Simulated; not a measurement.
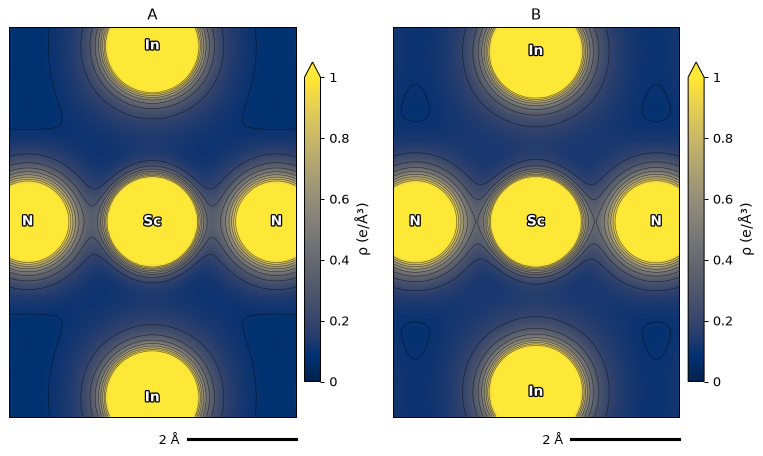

Sc₃InN. The valence pseudo-density of two cells that differ in size, on the (011) plane of each (indices in the axes of the calculation cell), at one length scale and on one colour scale: A has 19.6 Å³ an atom and B 17.9.

Computed with DFT PBE, scalar-relativistic, plane waves, PAW.

In a PAW calculation such maps are meaningful between the atoms, not at the nuclei.

The larger cell:

```cif
data_structure
_symmetry_space_group_name_H-M 'P 1'
_symmetry_Int_Tables_number 1
_cell_length_a 4.6139
_cell_length_b 4.6139
_cell_length_c 4.6139
_cell_angle_alpha 90.000
_cell_angle_beta 90.000
_cell_angle_gamma 90.000
_cell_volume 98.22
loop_
_atom_site_label
_atom_site_type_symbol
_atom_site_fract_x
_atom_site_fract_y
_atom_site_fract_z
_atom_site_occupancy
Sc1 Sc 0.50000 0.50000 0.00000 1
Sc2 Sc 0.00000 0.50000 0.50000 1
Sc3 Sc 0.50000 0.00000 0.50000 1
In1 In 0.00000 0.00000 0.00000 1
N1 N 0.50000 0.50000 0.50000 1
```

The smaller cell: a = 4.470 Å, b = 4.470 Å, c = 4.470 Å, α = 90.00°, β = 90.00°, γ = 90.00°.

What changes from the larger cell to the smaller?

Answer. From the larger cell to the smaller, Sc–In goes from 3.26 to 3.16 Å, and the density at its midpoint from 0.15 to 0.17 e/Å³; Sc–N goes from 2.31 to 2.23 Å, and the density at its midpoint from 0.35 to 0.4 e/Å³; the pressure goes from −8 to 0.0 GPa.

Wall-clock times with 5 atoms in the input: PBE single point, 5.6 s on one thread of Intel Xeon Platinum 8488C (Sapphire Rapids); PBE cell relaxation, 25 s on one thread of Arm Neoverse V2. Launch command: `dft run input.yaml --threads 1 --pin off --max-ram 2560MiB --backend cpu --events-out ev --progress --plain --runs-dir out`. Each time covers all that its run computed. The hosts were shared with other jobs. The program was a development build.
